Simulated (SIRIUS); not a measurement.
**A series of single points on BN**

System: BN (2 atoms in the cell).
Method: Kohn-Sham DFT of a periodic cell, PBEsol, dojo-sr-pbesol-0.4.1-standard, no spin polarisation (SIRIUS 7.10.0).

The 7 runs differ only in the geometry, by an even scaling of the cell at fixed fractional positions. The structure derives from a Materials Project entry.

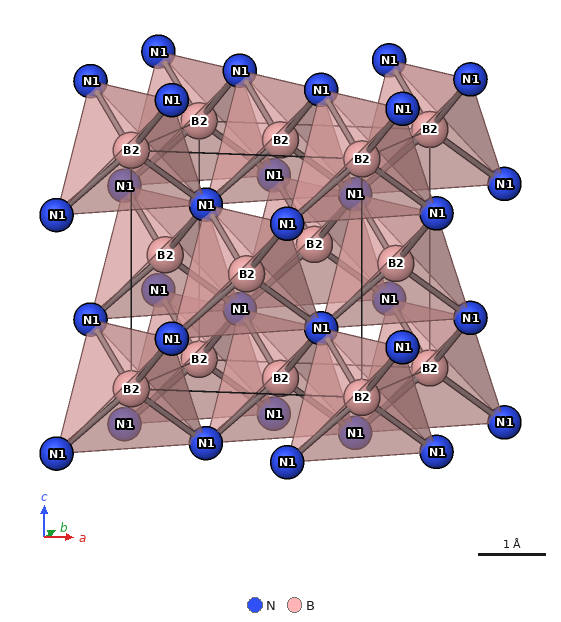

Figure 1. The structure of run 4 (polyhedral view of the cell 4 times as large as that of the calculation, set on its symmetry axes, seen slightly off an axis; polyhedra are completed across the faces of the cell; atoms are numbered from 1 in the order of the input).

### Input of run 4
```
{
  "control": {
    "processing_unit": "cpu",
    "verbosity": 2,
    "num_bands_to_print": 10,
    "print_forces": true,
    "print_stress": true
  },
  "parameters": {
    "electronic_structure_method": "pseudopotential",
    "xc_functionals": ["XC_GGA_X_PBE_SOL", "XC_GGA_C_PBE_SOL"],
    "gk_cutoff": 9.2,
    "pw_cutoff": 18.4,
    "ngridk": [13, 13, 13],
    "shiftk": [0, 0, 0],
    "smearing": "fermi_dirac",
    "smearing_width": 0.0018374661,
    "num_bands": 10,
    "num_mag_dims": 0,
    "num_dft_iter": 100,
    "energy_tol": 1e-08,
    "density_tol": 1e-06
  },
  "iterative_solver": {
    "type": "davidson",
    "min_tolerance": 1e-09,
    "tolerance_scale": [0.1, 0.25]
  },
  "mixer": {
    "type": "anderson",
    "beta": 0.7,
    "max_history": 8
  },
  "settings": {
    "tol_ne": 1e-10,
    "pseudo_grid_cutoff": 6.5
  },
  "unit_cell": {
    "lattice_vectors": [
      [0.0, 3.426075353673, 3.426075353673],
      [3.426075353673, 0.0, 3.426075353673],
      [3.426075353673, 3.426075353673, 0.0]
    ],
    "atom_coordinate_units": "lattice",
    "atom_types": ["N", "B"],
    "atom_files": {
      "N": "N.json",
      "B": "B.json"
    },
    "atoms": {
      "N": [
        [0.25, 0.25, 0.25]
      ],
      "B": [
        [0.0, 0.0, 0.0]
      ]
    }
  }
}
```

Command:
```bash
upf_to_json N.upf
upf_to_json B.upf
OMP_NUM_THREADS=1 sirius.scf --input=sirius.json --output=out.json --task=0
```

Run 2 differs from it as follows:
```diff
-      [0.0, 3.426075353673, 3.426075353673],
-      [3.426075353673, 0.0, 3.426075353673],
-      [3.426075353673, 3.426075353673, 0.0]
+      [0.0, 3.379771361938, 3.379771361938],
+      [3.379771361938, 0.0, 3.379771361938],
+      [3.379771361938, 3.379771361938, 0.0]
```

### Results, with one run withheld

```csv
run,volume per atom (Å³),"free energy per atom, from the lowest run given (meV)",pressure (GPa),gap on the mesh (eV)
1,5.602,15.56,19.54,4.48
2,5.721,?,?,?
3,5.840,0.00,1.91,4.43
4,5.959,1.46,−5.72,4.41
5,6.078,8.33,−12.67,4.38
6,6.198,20.14,−18.99,4.35
7,6.317,36.44,−24.75,4.33
```

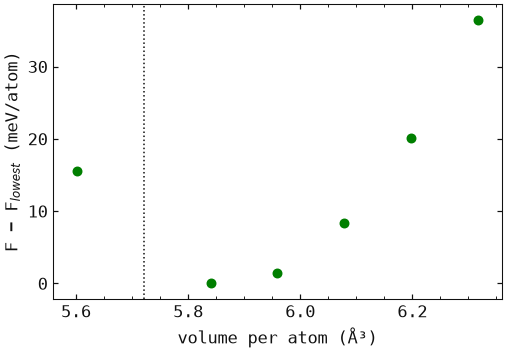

Figure 2. Free energy per atom of the runs given; the dotted line marks run 2.

Fit the runs given and predict run 2.

A cubic polynomial in V^(−2/3) (the Birch–Murnaghan form), fitted to the 6 runs given, misses them by at most 0.03 meV per atom. With x = V^(−2/3) − 0.30315 Å⁻², it reads F = 2.7966 − 1413.1 x + 1.6901e+05 x² − 73142 x³ (meV per atom). At run 2 it gives 4.51 meV per atom, and the run itself gives 4.50. The slope of the fit gives a pressure −dF/dV of 10.32 GPa there, and the run prints 10.31 GPa. The fit has its minimum at 5.869 Å³ per atom, where V d²F/dV² gives 385 GPa: the bulk modulus at this level, since symmetry fixes the shape and the positions. The gap on the mesh goes, without turning, from 4.48 eV in run 1 to 4.33 eV in run 7; run 2 has 4.46 eV. These are gaps of this functional on this mesh, which can miss the band edges; they aren't the measured gap.

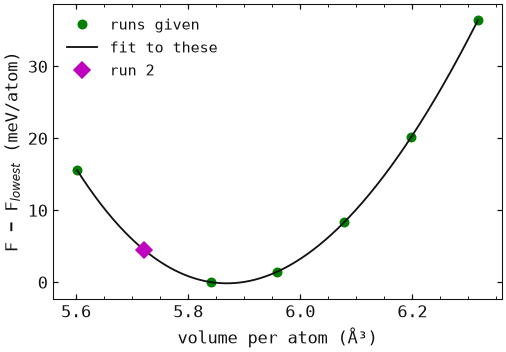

Figure 3. The fit and the withheld run.

### Some lines of the output (run 2)
```
[...]
[find] Efermi                         :       0.51818313
[find] Total energy                   :     -13.37175288 (Ha),     -26.74350575 (Ry)
[find] Free energy (E-TS)             :     -13.37175288 (Ha),     -26.74350575 (Ry)
[find] band gap (eV)                  :       4.45808268
[find] Efermi                         :       0.51818277
[find] Total energy                   :     -13.37175288 (Ha),     -26.74350576 (Ry)
[find] Free energy (E-TS)             :     -13.37175288 (Ha),     -26.74350576 (Ry)
[find] band gap (eV)                  :       4.45804936
[find] Efermi                         :       0.51818323
[find] band gap (eV)                  :       4.45803027
[find] Efermi                         :       0.51818312
[find] band gap (eV)                  :       4.45802965
[find] Efermi                         :       0.51818311
[find] band gap (eV)                  :       4.45802698
```

Run times: 7 timed runs behind this (PBEsol single point; inputs of 2 atoms) took 12 to 15 s of wall time each (median 12 s), on one thread of Arm Neoverse V2. The hosts were shared with other jobs, which can slow a run.
